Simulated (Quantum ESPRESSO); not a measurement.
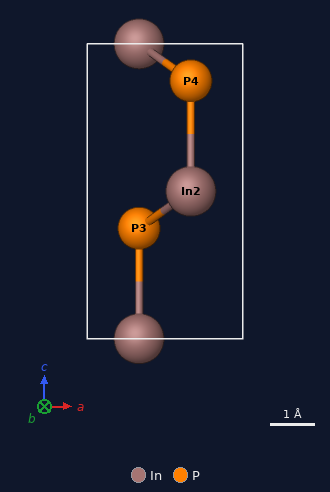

Figure 1. The structure (ball-and-stick view of the cell of the calculation, along the b axis; atoms are numbered from 1 in the order of the input). An atom can appear more than once, as a periodic image.

## InP: band-structure run (part 1 of 2)

System: InP (P6₃mc, 4 atoms in the cell).
Method: Kohn-Sham DFT of a periodic cell, PBE, PseudoDojo 0.4.1 SR PBE standard, no spin polarisation (Quantum ESPRESSO 7.5).

The structure derives from a Materials Project entry.

### The program's output
```
This program is part of the open-source Quantum ESPRESSO suite
     for quantum simulation of materials; please cite
         "P. Giannozzi et al., J. Phys.:Condens. Matter 21 395502 (2009);
         "P. Giannozzi et al., J. Phys.:Condens. Matter 29 465901 (2017);
         "P. Giannozzi et al., J. Chem. Phys. 152 154105 (2020);
          URL
     in publications or presentations arising from this work. More details at

     Message from routine setup:
     using ibrav=0 with symmetry is DISCOURAGED, use correct ibrav instead

     G-vector sticks info
     --------------------
     sticks:   dense  smooth     PW     G-vecs:    dense   smooth      PW
     Sum        1189    1189    349                54837    54837    8245

     Using Slab Decomposition

     bravais-lattice index     =            0
     lattice parameter (alat)  =       8.0000  a.u.
     unit-cell volume          =     694.4823 (a.u.)^3
     number of atoms/cell      =            4
     number of atomic types    =            2
     number of electrons       =        36.00
     number of Kohn-Sham states=           26
     kinetic-energy cutoff     =      70.0000  Ry
     charge density cutoff     =     280.0000  Ry
     scf convergence threshold =      8.0E-10
     mixing beta               =       0.5000
     number of iterations used =            8  plain     mixing
     Exchange-correlation= PBE
                           (   1   4   3   4   0   0   0)

     celldm(1)=   8.000000  celldm(2)=   0.000000  celldm(3)=   0.000000
     celldm(4)=   0.000000  celldm(5)=   0.000000  celldm(6)=   0.000000

     crystal axes: (cart. coord. in units of alat)
               a(1) = (   0.984573   0.000000   0.000000 )
               a(2) = (  -0.492287   0.852666   0.000000 )
               a(3) = (   0.000000   0.000000   1.615713 )

     reciprocal axes: (cart. coord. in units 2 pi/alat)
               b(1) = (  1.015668  0.586396 -0.000000 )
               b(2) = (  0.000000  1.172793  0.000000 )
               b(3) = (  0.000000 -0.000000  0.618922 )

     PseudoPot. # 1 for In read from file:
     In.upf
     Pseudo is Norm-conserving + core correction, Zval = 13.0
     Generated using ONCVPSP code by D. R. Hamann
     Using radial grid of 1964 points,  6 beta functions with:
                l(1) =   0
                l(2) =   0
                l(3) =   1
                l(4) =   1
                l(5) =   2
                l(6) =   2

     PseudoPot. # 2 for P  read from file:
     P.upf
     Pseudo is Norm-conserving + core correction, Zval =  5.0
     Generated using ONCVPSP code by D. R. Hamann
     Using radial grid of 1298 points,  6 beta functions with:
                l(1) =   0
                l(2) =   0
                l(3) =   1
                l(4) =   1
                l(5) =   2
                l(6) =   2

     atomic species   valence    mass     pseudopotential
     In               13.00   114.81800     In( 1.00)
     P                 5.00    30.97380     P ( 1.00)

     12 Sym. Ops. (no inversion) found ( 6 have fractional translation)

   Cartesian axes

     site n.     atom                  positions (alat units)
         1        In     tau(   1) = (  -0.0000000   0.5684437   0.0003171  )
         2        In     tau(   2) = (   0.4922867   0.2842219   0.8081738  )
         3        P      tau(   3) = (  -0.0000000   0.5684437   0.6055771  )
         4        P      tau(   4) = (   0.4922867   0.2842219   1.4134338  )

     number of k points=    24  Fermi-Dirac smearing, width (Ry)=  0.0037
                       cart. coord. in units 2pi/alat
        k(    1) = (   0.0000000   0.0000000   0.0000000), wk =   0.0102041
        k(    2) = (   0.0000000   0.0000000   0.1547304), wk =   0.0204082
        k(    3) = (   0.0000000   0.0000000  -0.3094608), wk =   0.0102041
        k(    4) = (   0.0000000   0.1675418   0.0000000), wk =   0.0612245
        k(    5) = (   0.0000000   0.1675418   0.1547304), wk =   0.1224490
        k(    6) = (   0.0000000   0.1675418  -0.3094608), wk =   0.0612245
        k(    7) = (   0.0000000   0.3350836   0.0000000), wk =   0.0612245
        k(    8) = (   0.0000000   0.3350836   0.1547304), wk =   0.1224490
        k(    9) = (   0.0000000   0.3350836  -0.3094608), wk =   0.0612245
        k(   10) = (   0.0000000   0.5026254   0.0000000), wk =   0.0612245
        k(   11) = (   0.0000000   0.5026254   0.1547304), wk =   0.1224490
        k(   12) = (   0.0000000   0.5026254  -0.3094608), wk =   0.0612245
        k(   13) = (   0.1450955   0.2513127   0.0000000), wk =   0.0612245
        k(   14) = (   0.1450955   0.2513127   0.1547304), wk =   0.1224490
        k(   15) = (   0.1450955   0.2513127  -0.3094608), wk =   0.0612245
        k(   16) = (   0.1450955   0.4188545   0.0000000), wk =   0.1224490
        k(   17) = (   0.1450955   0.4188545   0.1547304), wk =   0.2448980
        k(   18) = (   0.1450955   0.4188545  -0.3094608), wk =   0.1224490
        k(   19) = (   0.1450955   0.5863963   0.0000000), wk =   0.0612245
        k(   20) = (   0.1450955   0.5863963   0.1547304), wk =   0.1224490
        k(   21) = (   0.1450955   0.5863963  -0.3094608), wk =   0.0612245
        k(   22) = (   0.2901909   0.5026254   0.0000000), wk =   0.0612245
        k(   23) = (   0.2901909   0.5026254   0.1547304), wk =   0.1224490
        k(   24) = (   0.2901909   0.5026254  -0.3094608), wk =   0.0612245

     Dense  grid:    54837 G-vectors     FFT dimensions: (  45,  45,  72)

     Initial potential from superposition of free atoms

     starting charge      35.9919, renormalised to      36.0000
     Starting wfcs are   26 randomized atomic wfcs

     Self-consistent Calculation

     iteration #  1     ecut=    70.00 Ry     beta= 0.50
     Davidson diagonalization with overlap
     ethr =  1.00E-02,  avg # of iterations =  4.9

     Threshold (ethr) on eigenvalues was too large:
     Diagonalizing with lowered threshold

     Davidson diagonalization with overlap
     ethr =  5.77E-04,  avg # of iterations =  1.7

     total energy              =    -293.52947333 Ry
     estimated scf accuracy    <       0.20767088 Ry

     iteration #  2     ecut=    70.00 Ry     beta= 0.50
     Davidson diagonalization with overlap
     ethr =  5.77E-04,  avg # of iterations =  2.2

     total energy              =    -293.57478091 Ry
     estimated scf accuracy    <       0.01327295 Ry

     iteration #  3     ecut=    70.00 Ry     beta= 0.50
     Davidson diagonalization with overlap
     ethr =  3.69E-05,  avg # of iterations =  5.2

     total energy              =    -293.57573869 Ry
     estimated scf accuracy    <       0.00273405 Ry

     iteration #  4     ecut=    70.00 Ry     beta= 0.50
     Davidson diagonalization with overlap
     ethr =  7.59E-06,  avg # of iterations =  3.8

     total energy              =    -293.57587893 Ry
     estimated scf accuracy    <       0.00010397 Ry

     iteration #  5     ecut=    70.00 Ry     beta= 0.50
     Davidson diagonalization with overlap
     ethr =  2.89E-07,  avg # of iterations =  4.3

     total energy              =    -293.57591356 Ry
     estimated scf accuracy    <       0.00000186 Ry

     iteration #  6     ecut=    70.00 Ry     beta= 0.50
     Davidson diagonalization with overlap
     ethr =  5.16E-09,  avg # of iterations =  4.6

     total energy              =    -293.57591533 Ry
     estimated scf accuracy    <       0.00000063 Ry

     iteration #  7     ecut=    70.00 Ry     beta= 0.50
     Davidson diagonalization with overlap
     ethr =  1.76E-09,  avg # of iterations =  2.1

     total energy              =    -293.57591556 Ry
     estimated scf accuracy    <       0.00000009 Ry

     iteration #  8     ecut=    70.00 Ry     beta= 0.50
     Davidson diagonalization with overlap
     ethr =  2.51E-10,  avg # of iterations =  1.6

     total energy              =    -293.57591556 Ry
     estimated scf accuracy    <       0.00000002 Ry

     iteration #  9     ecut=    70.00 Ry     beta= 0.50
     Davidson diagonalization with overlap
     ethr =  6.09E-11,  avg # of iterations =  2.2

     total energy              =    -293.57591557 Ry
     estimated scf accuracy    <          6.1E-09 Ry

     iteration # 10     ecut=    70.00 Ry     beta= 0.50
     Davidson diagonalization with overlap
     ethr =  1.71E-11,  avg # of iterations =  2.2

     End of self-consistent calculation

          k = 0.0000 0.0000 0.0000 (  6827 PWs)   bands (ev):

    -7.4398  -7.3311  -7.3258  -7.3258  -7.3052  -7.3052  -7.2087  -7.2087
    -7.1771  -7.1771  -4.5144  -2.8600   1.2417   5.9050   5.9050   6.8039
     6.9072   6.9072   7.5580   8.1015  10.8622  10.8622  11.1553  12.3486
    12.3486  14.5486

          k = 0.0000 0.0000 0.1547 (  6916 PWs)   bands (ev):

    -7.4242  -7.3474  -7.3235  -7.3235  -7.3089  -7.3089  -7.2034  -7.2034
    -7.1810  -7.1810  -4.3438  -3.2233   1.9134   5.2776   6.0294   6.0294
     6.7318   6.7318   8.2615   8.6506  11.0183  11.0183  11.0327  12.0280
    12.0280  13.6836

          k = 0.0000 0.0000-0.3095 (  6874 PWs)   bands (ev):

    -7.3861  -7.3861  -7.3169  -7.3169  -7.3169  -7.3169  -7.1916  -7.1916
    -7.1916  -7.1916  -3.8650  -3.8650   3.4435   3.4435   6.3560   6.3560
     6.3560   6.3560   8.6700   8.6700  11.4525  11.4525  11.4525  11.4525
    12.0725  12.0725

          k = 0.0000 0.1675 0.0000 (  6866 PWs)   bands (ev):

    -7.4503  -7.3498  -7.3221  -7.3168  -7.2940  -7.2936  -7.2126  -7.2077
    -7.1834  -7.1746  -4.3147  -2.7167   1.3400   4.7387   5.4064   5.5883
     6.5865   6.7018   8.6854   9.0314  10.6291  11.2214  11.4391  12.2918
    12.9520  13.4832

          k = 0.0000 0.1675 0.1547 (  6896 PWs)   bands (ev):

    -7.4365  -7.3669  -7.3162  -7.3139  -7.2977  -7.2974  -7.2077  -7.2025
    -7.1872  -7.1791  -4.1494  -3.0650   1.9558   4.6717   4.9507   5.7226
     6.2165   6.5000   9.0632   9.3033  10.6535  11.3026  11.4390  11.8441
    12.6114  13.5455

          k = 0.0000 0.1675-0.3095 (  6900 PWs)   bands (ev):

    -7.4027  -7.4027  -7.3065  -7.3065  -7.3061  -7.3061  -7.1969  -7.1969
    -7.1905  -7.1905  -3.6851  -3.6851   3.3002   3.3002   5.4752   5.4752
     6.0793   6.0793   9.4712   9.4712  10.9188  10.9188  11.9741  11.9741
    12.2903  12.2903

          k = 0.0000 0.3351 0.0000 (  6888 PWs)   bands (ev):

    -7.4740  -7.3994  -7.3062  -7.3009  -7.2689  -7.2676  -7.2208  -7.1996
    -7.1965  -7.1688  -3.7635  -2.3770   1.4231   3.4270   3.7293   5.0359
     5.9293   6.2734   9.0198   9.3610  10.9954  11.5168  11.6645  13.1419
    13.7076  13.7611

          k = 0.0000 0.3351 0.1547 (  6866 PWs)   bands (ev):

    -7.4634  -7.4110  -7.3012  -7.2958  -7.2746  -7.2731  -7.2150  -7.1981
    -7.1957  -7.1739  -3.6154  -2.6654   1.7587   3.1959   3.9310   5.1818
     5.8837   6.0428   8.7500   9.4800  10.7064  11.5903  12.0606  12.8063
    13.5769  13.9119

          k = 0.0000 0.3351-0.3095 (  6886 PWs)   bands (ev):

    -7.4376  -7.4376  -7.2888  -7.2888  -7.2839  -7.2839  -7.2046  -7.2046
    -7.1854  -7.1854  -3.2025  -3.2025   2.4510   2.4510   4.9644   4.9644
     5.5728   5.5728   9.1962   9.1962  10.8521  10.8521  12.9685  12.9685
    13.0376  13.0376

          k = 0.0000 0.5026 0.0000 (  6872 PWs)   bands (ev):

    -7.4921  -7.4380  -7.2953  -7.2933  -7.2510  -7.2464  -7.2274  -7.2050
    -7.1868  -7.1627  -3.0736  -2.1952   1.2105   2.3002   3.4256   4.6799
     5.1564   5.9704   8.7963   9.4253  10.6383  11.6872  12.1751  13.1180
    14.1563  15.5557

          k = 0.0000 0.5026 0.1547 (  6850 PWs)   bands (ev):

    -7.4838  -7.4458  -7.2920  -7.2860  -7.2603  -7.2558  -7.2195  -7.2009
    -7.1846  -7.1678  -2.9641  -2.3442   1.2042   1.9589   3.9903   4.8312
     5.4624   5.7280   8.6201   9.0025  10.7024  11.2426  12.1907  12.9153
    14.7136  14.9866

          k = 0.0000 0.5026-0.3095 (  6872 PWs)   bands (ev):

    -7.4645  -7.4645  -7.2807  -7.2807  -7.2696  -7.2696  -7.2051  -7.2051
    -7.1776  -7.1776  -2.6744  -2.6744   1.4426   1.4426   5.0968   5.0968
     5.2373   5.2373   8.7352   8.7352  10.3091  10.3091  13.4419  13.4419
    14.1129  14.1129

          k = 0.1451 0.2513 0.0000 (  6875 PWs)   bands (ev):
```

Cost: the PBE band structure behind this (4 atoms in its input) took 5.1 min on one thread of Arm Neoverse V2. The host was shared with other jobs.
